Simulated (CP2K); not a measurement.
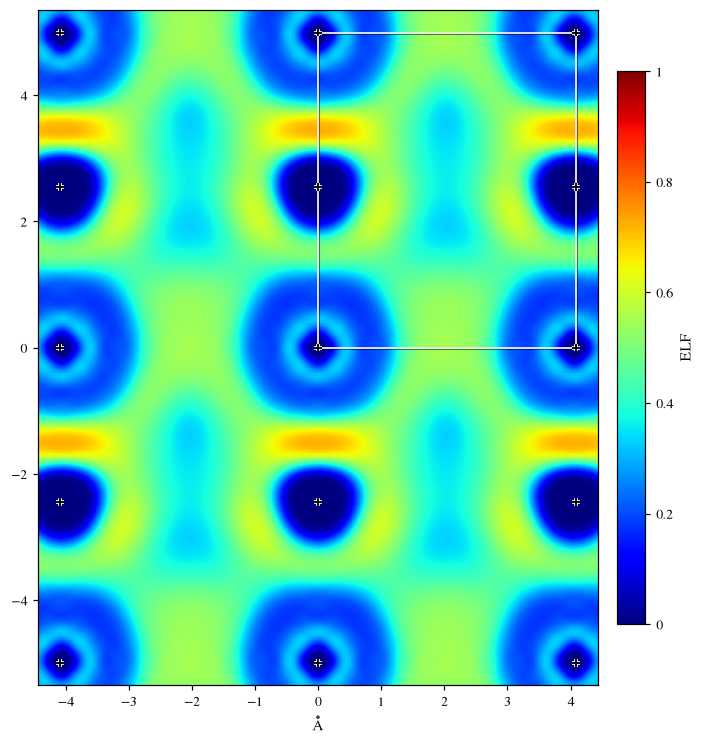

The ELF on a plane through atoms (crosses mark nuclei in the plane).

Computed with Kohn-Sham DFT of a periodic cell, PBE, GTH-PBE with UZH-TZVP basis (CP2K 2026.2).

Candidates:
A. ZrN, a = 3.25 Å, b = 3.25 Å, c = 8.29 Å, α = 90.00°, β = 90.00°, γ = 120.00°. Space group R-3m; changed on purpose from its base cell (strain c = 0.04); computed pressure about −8 GPa in this cell.
B. Al3Cu2, a = 4.09 Å, b = 4.09 Å, c = 4.99 Å, α = 90.00°, β = 90.00°, γ = 120.00°. Space group P-3m1; a cell that goes back to a database of computed crystals (as listed there, or changed since), not necessarily the ambient phase; computed pressure about 4 GPa in this cell.
C. SiC, a = 4.36 Å, b = 4.36 Å, c = 4.36 Å, α = 90.00°, β = 90.00°, γ = 90.00°. Space group F-43m; computed pressure about 3 GPa in this cell.

### Which candidate gave the map?

Candidate B: Al3Cu2 on the (100) plane of the conventional cell, which holds Cu and Al. Al–Cu (2.44 Å): the ELF is about 0.55 at the midpoint. Al–Cu (2.55 Å): the ELF is about 0.40 at the midpoint.

Timing: 3 timed runs behind this (PBE single point; inputs of 2 to 5 atoms) needed 51 s to 3.6 min of wall time each, on one thread of Arm Neoverse V1 or Arm Neoverse V2. Launch command of the longest: `OMP_NUM_THREADS=1 cp2k.psmp -i al3cu2_scf.inp -o al3cu2_scf.out`. The hosts were shared with other jobs, which can slow a run.
